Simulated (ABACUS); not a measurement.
## A series of single points on AgBr

System: AgBr (Fm-3m, 2 atoms in the cell).
Method: Kohn-Sham DFT of a periodic cell, PBEsol, PseudoDojo NC SR 0.4.1 PBEsol standard, no spin polarisation (ABACUS 3.10.1).

The 7 runs differ only in the geometry, by an even scaling of the cell at fixed fractional positions. The structure derives from an entry of the Crystallography Open Database.

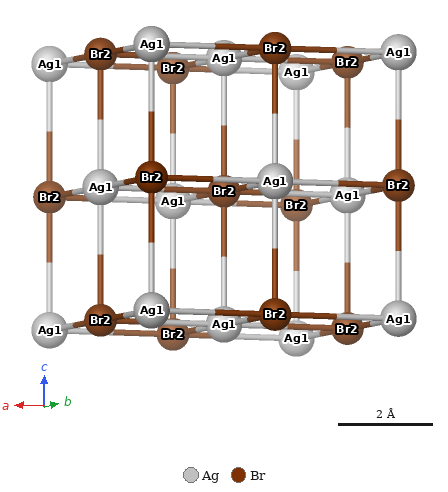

Figure 1. The structure of run 4 (ball-and-stick view of the cell 4 times as large as that of the calculation, set on its symmetry axes, seen at an oblique angle; atoms are numbered from 1 in the order of the input). An atom can appear more than once, as a periodic image.

## The input of run 4
```
INPUT_PARAMETERS
suffix              AgBr
calculation         scf
basis_type          pw
pseudo_dir          ./
symmetry            1
dft_functional      pbesol
ecutwfc             82
pseudo_rcut         7
nspin               1
nbands              17
ks_solver           dav
smearing_method     fd
smearing_sigma      0.00367493
scf_thr             1e-08
scf_nmax            100
mixing_type         broyden
mixing_beta         0.7
cal_force           1
cal_stress          1
kpar                4
```

## File STRU of run 4
```
ATOMIC_SPECIES
Ag 107.8682 Ag.upf
Br 79.9040 Br.upf

LATTICE_CONSTANT
1.8897261246

LATTICE_VECTORS
0.0000000000 2.8701500000 2.8701500000
2.8701500000 0.0000000000 2.8701500000
2.8701500000 2.8701500000 0.0000000000

ATOMIC_POSITIONS
Direct

Ag
0.0
1
0.0000000000 0.0000000000 0.0000000000 1 1 1

Br
0.0
1
0.5000000000 0.5000000000 0.5000000000 1 1 1
```

## File KPT of run 4
```
K_POINTS
0
Gamma
8 8 8 0 0 0
```

Command:
```bash
OMP_NUM_THREADS=1 mpirun -np 4 abacus > log
```

Run 5 differs from it as follows:
```diff
-0.0000000000 2.8701500000 2.8701500000
-2.8701500000 0.0000000000 2.8701500000
-2.8701500000 2.8701500000 0.0000000000
+0.0000000000 2.8891581698 2.8891581698
+2.8891581698 0.0000000000 2.8891581698
+2.8891581698 2.8891581698 0.0000000000
```

## Results, with one run withheld

```csv
run,volume per atom (Å³),"free energy per atom, from the lowest run given (meV)",pressure (GPa),gap on the mesh (eV)
1,22.225,2.72,1.48,0.50
2,22.698,0.00,0.27,0.50
3,23.171,0.62,−0.79,0.50
4,23.644,4.17,−1.71,0.50
5,24.116,?,?,?
6,24.589,18.61,−3.24,0.52
7,25.062,28.91,−3.87,0.52
```

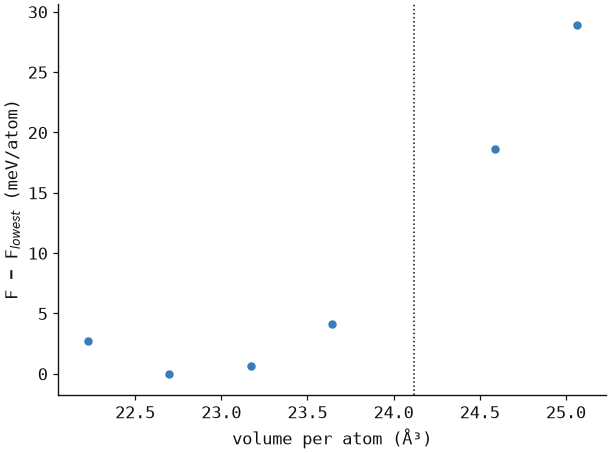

Figure 2. Free energy per atom of the runs given; the dotted line marks run 5.

What should run 5 give?

A cubic polynomial in V^(−2/3) (the Birch–Murnaghan form), fitted to the 6 runs given, misses them by under 0.01 meV per atom. With x = V^(−2/3) − 0.12178 Å⁻², it reads F = 3.0741 − 2613.1 x + 5.226e+05 x² + 3.1044e+06 x³ (meV per atom). At run 5 it gives 10.26 meV per atom, and the run itself gives 10.28. The slope of the fit gives a pressure −dF/dV of −2.46 GPa there, and the run prints −2.53 GPa. The two needn't agree exactly: the fit is approximate, and the printed stress carries an error of its own. The fit has its minimum at 22.839 Å³ per atom, where V d²F/dV² gives 52.5 GPa: the bulk modulus at this level, since symmetry fixes the shape and the positions.

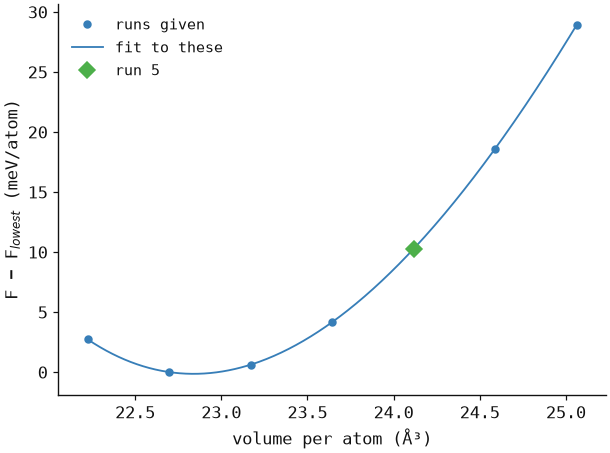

Figure 3. The fit and the withheld run.

## Some lines of the output (run 5)
```
[...]
                          Volume (Bohr^3) = 325.492
                             Volume (A^3) = 48.2329
 E_Fermi        0.6067175722         8.2548160589
 E_Fermi        0.5912226447         8.0439967544
 E_Fermi        0.5977178139         8.1323680656
 E_Fermi        0.5962860678         8.1128881602
 E_Fermi        0.5964982520         8.1157750736
 E_KS(sigma->0) -341.2656644618      -4643.1575684372
 E_Fermi        0.5965834706         8.1169345333
 final etot is -4643.1576023 eV
 EFERMI = 8.1169345333 eV
 TOTAL-PRESSURE: -25.299848 KBAR
 !FINAL_ETOT_IS -4643.1576023188672480 eV
```

Timing: 7 timed runs behind this (PBEsol equation of state; inputs of 2 atoms) took 10 to 11 s of wall time each (median 11 s), on 4 MPI ranks of Intel Xeon Platinum 8259CL (Skylake/Cascade Lake). The hosts were shared with other jobs.
